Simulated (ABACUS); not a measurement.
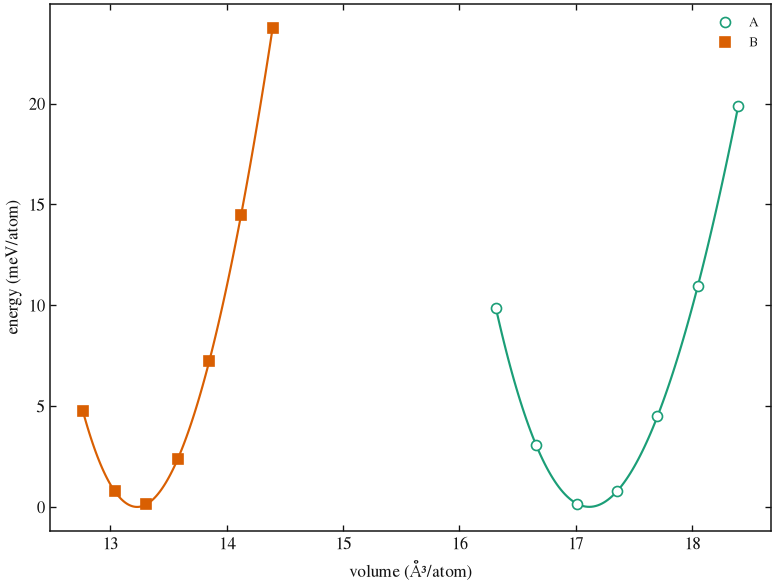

The figure compares two calculations of the energy against volume, each curve from its own zero. The first is for PbF₂, space group Fm-3m (No. 225).

The cell holds 3 atoms.

Method: DFT in plane waves or numerical atomic orbitals with pseudopotentials, no spin polarisation; energies at scaled volumes of the given cell, shape and fractions fixed, counted from the fit's minimum, third-order Birch-Murnaghan fit (ABACUS 3.10.1). Level: PBEsol.

- k mesh: 8×8×8
- occupations: Fermi–Dirac
- smearing width: 0.05 eV
- potentials: PseudoDojo NC SR 0.4.1 PBEsol standard
- wave cutoff: 1143 eV
- density cutoff: 4572 eV
- program settings: basis pw

In the second, Pb is replaced by Ca on all its sites, which gives CaF₂ in the same structure. The second calculation uses k mesh 6×6×6.

Which of A and B is the second calculation, and what did the change do?

B. The equilibrium volume falls from 17.11 to 13.23 Å³/atom (−23 %) and the bulk modulus rises from 76.5 to 86.8 GPa (+13 %).

For PbF₂, limits of the calculation: spin-orbit coupling left out, heavy elements.

V0 and the bulk modulus come from third-order Birch–Murnaghan fits.

Time and hardware: 16 timed runs behind this (PBEsol equation of state; inputs of 3 atoms) took 2.6 to 69 s of wall time each (median 9.6 s), on 4 MPI ranks of AMD EPYC 9R45 (Zen 5) or Intel Xeon Platinum 8488C (Sapphire Rapids). Launch command: `OMP_NUM_THREADS=1 mpirun -np 4 abacus > log`. The hosts were shared with other jobs, which can slow a run.
